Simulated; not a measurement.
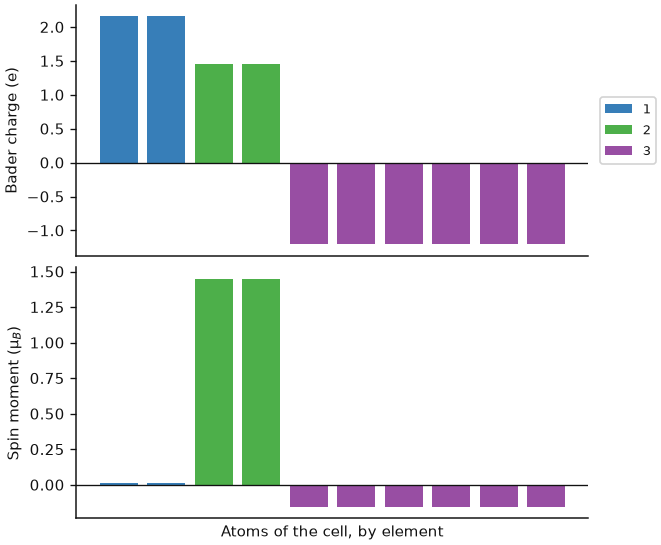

Bader charges of the atoms (positive: electrons lost), with their spin moments below.

Calculation on LaNiO3, space group R-3c (No. 167), 10 atoms in the cell, a database entry, rescaled.

Method: DFT with r2SCAN, PAW plane waves, Ueff = 5.83 eV on Ni d, spin-polarised, 4×4×4 k mesh, Fermi-Dirac smearing of 0.1 eV.

### Which number is which element?

1 is La; 2 is Ni; 3 is O. The Bader charges are La +2.16 e, Ni +1.46 e and O −1.21 e.

The cell is at 9 GPa in this functional.

Cost: the run behind this (10 atoms in its input) needed 56 s on 2 threads (processor not recorded). The program was a development build.
